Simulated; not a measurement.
**PrO₂: density, localisation and related maps**

Input

```
crystal:
  lattice:
    - [0.0, 2.6724424089, 2.6724424089]
    - [2.6724424089, 0.0, 2.6724424089]
    - [2.6724424089, 2.6724424089, 0.0]
  atoms:
    - { symbol: Pr, position: [0.0, 0.0, 0.0], spin: 2.0 }
    - { symbol: O, position: [0.75, 0.75, 0.75] }
    - { symbol: O, position: [0.25, 0.25, 0.25] }
hamiltonian:
  xc: pbe
  pseudopotentials: { kind: paw }
magnetization:
  spin_polarized: true
kpoints:
  mp_grid: { grid: [9, 9, 9] }
scf:
  occupations: { method: fermi_dirac, width: 0.05 }
output:
  forces: true
  stress: true
  eigenvalues: true
  write_density: true
  write_potential: true
  elf: true
  volumetric_format: npy
```

Command:

```sh
dft run input.yaml --threads 2 --pin off --max-ram 5120MiB --backend cpu --events-out ev --progress --plain --runs-dir out
```

Below, planes, directions and counts refer to the conventional cell (a = 5.34 Å, b = 5.34 Å, c = 5.34 Å, α = 90.00°, β = 90.00°, γ = 90.00°).

Space group Fm-3m; computed pressure about 9 GPa in this cell; the SCF solution may not be the lowest one; no Hubbard U on the f states and no spin–orbit coupling; the program warned that a lower state may break the symmetry and an open shell was started evenly filled; spin-polarised.

Theory: Kohn-Sham DFT of a periodic cell, PBE, built-in PAW.

Core electrons are frozen (PAW), and the valence fields are smoothed inside the atomic spheres.

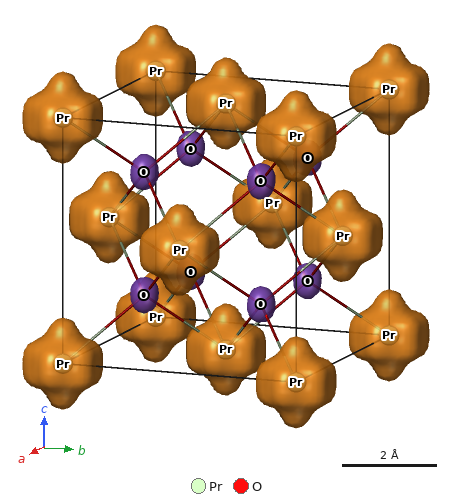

Figure 1. Isosurfaces of the magnetisation density (up minus down) at +0.1 (orange) and −0.1 e/Å³ (purple), seen slightly off an axis. Sticks mark near contacts.

**Where is the spin, and how is it ordered?**

The largest spin moments sit on Pr: +1.1 μB (×4) in one cell of 12 atoms, with smaller moments on O (up to −0.10 μB): parallel main moments, as the calculation's own cell holds one site of this kind. The cell of the calculation (3 atoms) carries 1.0 μB of net spin moment.

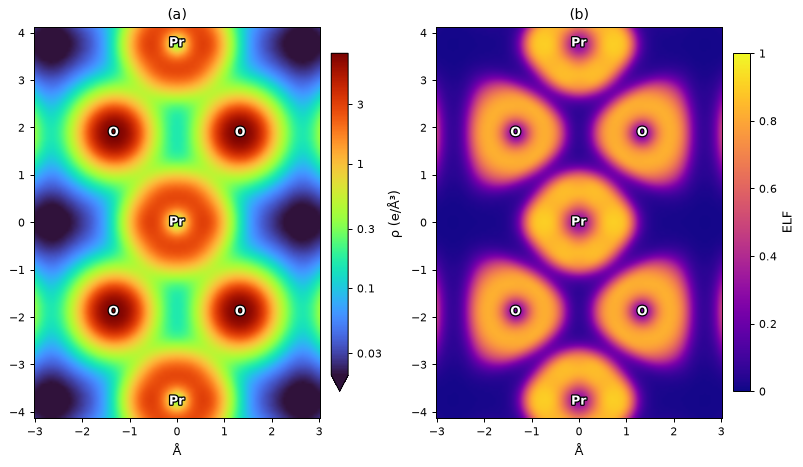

Figure 2. (a) valence charge density (pseudo); (b) ELF on the (110) plane of the conventional cell.

**Describe what can be read from this map.**

Atoms in the plane: Pr and O.
Pr–O (2.31 Å): ρ is about 0.57 e/Å³ halfway, with its minimum of 0.5 e/Å³ about 1.3 Å from Pr; the ELF peaks at about 0.80 in the valence shell of O, 0.6 Å from its nucleus, and drops to about 0.20 between the two atoms; no localised pair shows between them.
Between the atoms the lowest density in this plane is 0.02 e/Å³.
The features right at Pr lie inside the PAW spheres, where the map follows smoothed inner orbitals and isn't to be read closely.
